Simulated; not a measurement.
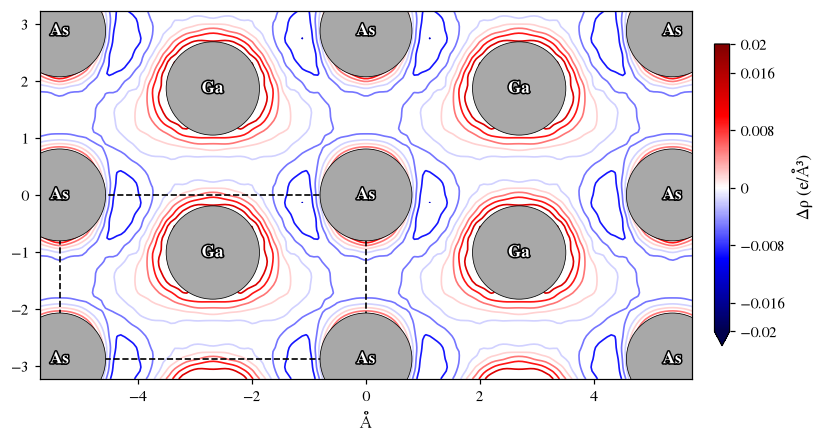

GaAs. Difference of the valence pseudo-densities of two functionals at the same geometry, on the (100) plane of the calculation cell: LDA less r2SCAN.

Both computed with an electronic-structure code (plane waves, PAW), on the same k-point mesh. Grey discs cover the atomic cores.

```
As Ga
1.0
     2.72753    0.00000    0.00000
     0.00000    5.37283    0.00000
     0.00000    0.00000    2.87745
As Ga
1 1
Cartesian
  0.0000 0.0000 0.0018
  0.0000 2.6864 1.8686
```

Question: Where does the change of functional move the electrons?

Answer: Against r2SCAN, LDA gives more density around Ga (+0.008 e/Å³ on average at 1.0 Å from the nucleus), less density in the space between the atoms (−0.004 e/Å³ on average) and a change of −0.008 e/Å³ at the midpoint of Ga–As.

Wall-clock times with 2 atoms in the input: LDA single point, 3.4 s; r2SCAN single point, 5.2 s. They ran on 2 threads of Intel Xeon Platinum 8488C (Sapphire Rapids). Each time covers all that its run computed. The hosts were shared, and the program was a development build.
